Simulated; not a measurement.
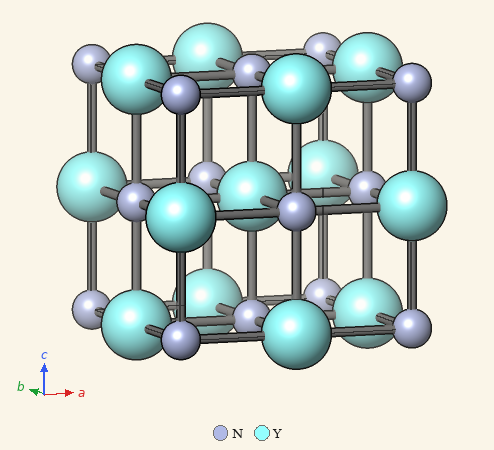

The structure above is drawn in ball-and-stick style and viewed slightly off an axis. The parallelepiped is the conventional unit cell. Cell: a = 4.94 Å, b = 4.94 Å, c = 4.94 Å, α = 90.00°, β = 90.00°, γ = 90.00°.

The picture shows a structure as deposited in the Crystallography Open Database, scaled to 103.1 % of the listed volume; the geometry isn't optimised. A calculation with the program used it as input.

Q: Caption:

A: It has the composition YN. The atoms follow space group Fm-3m (No. 225); the Bravais lattice is face-centred cubic. Its structure type: rock salt (NaCl type). The cell comprises 4 formula units: 4 Y, 4 N. N is linked to six Y in an octahedral arrangement at about 2.5 Å. Around each Y lie six N in an octahedral arrangement at about 2.5 Å. The bonds build a three-dimensional framework.

Computational set-up: DFT, PAW plane waves, PBE, a cutoff energy of 420 eV, k-points about 0.24 Å⁻¹ apart, Gaussian smearing of 0.011 eV, no spin polarisation.

Q: Does it come out as a metal, or with a gap?

A: A semiconductor at this level, with a gap of 0.31 eV on the k-mesh.

Q: How are the electrons shared out in a Bader analysis?

A: Y +1.90 e; N -1.90 e.

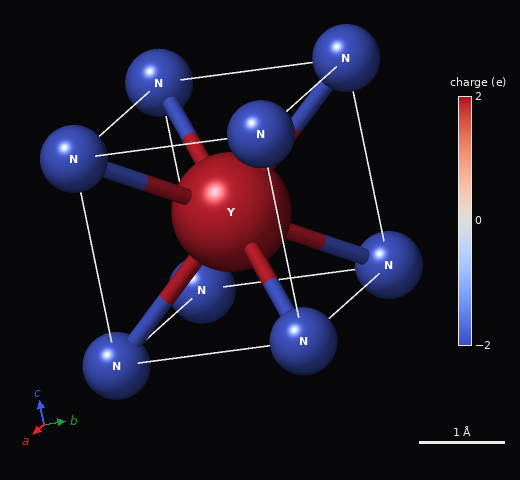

The atoms coloured by those charges. The run's cell of 2 atoms is drawn, so axes and origin can differ from the first picture.

Q: Can this geometry be taken as optimised?

A: No. All forces vanish to within 0.01 eV/Å. The pressure is -3.5 GPa, so the cell would contract.

Cost: the run behind this (2 atoms in its input) needed 6.4 s (wall time) on one thread (processor not recorded). The program was a development build.
